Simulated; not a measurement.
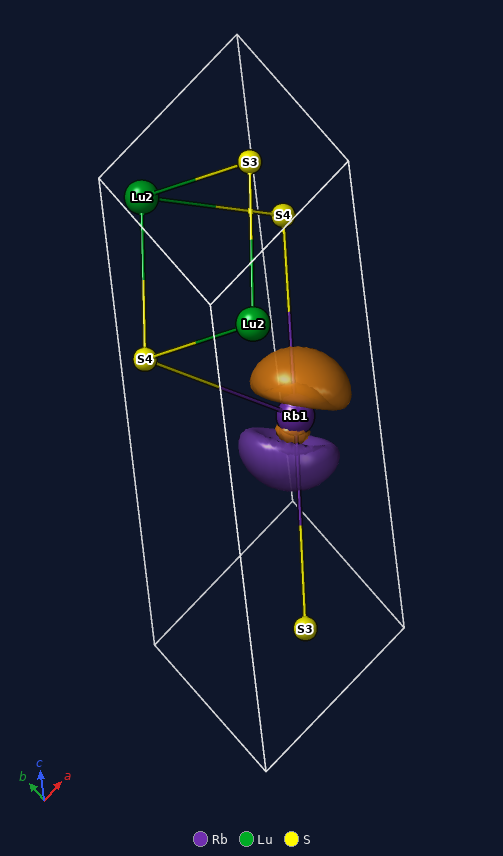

RbLuS$_{2}$: one atom of the 4-atom cell (and its periodic copies) was moved a little. Density after less density before, orange at +0.15 and purple at −0.15 e/Å³, seen at an oblique angle; cell a = 3.99 Å, b = 3.99 Å, c = 7.95 Å, α = 75.47°, β = 75.47°, γ = 60.00°. The lobes lie largely inside the PAW sphere, where the density is a smoothed one.

Space group R-3m.

Theory: DFT PBE, scalar-relativistic, plane waves, PAW.

Q: Which atom moved, and which way?

A: Rb1 moved towards the orange lobe, upwards in the picture. In the run the shift was 0.10 Å roughly along [1 0 1] in the axes of the cell drawn.

Q: What restoring force does the calculation give for this move?

A: The force on it changes by 0.26 eV/Å along the move, against it: a stiffness of about 2.6 eV/Å² for this sublattice shift.

Run times: 4.1 min (moved atom) and 2.1 min (base cell), on 1 thread of Arm Neoverse N1, with other jobs on the host.
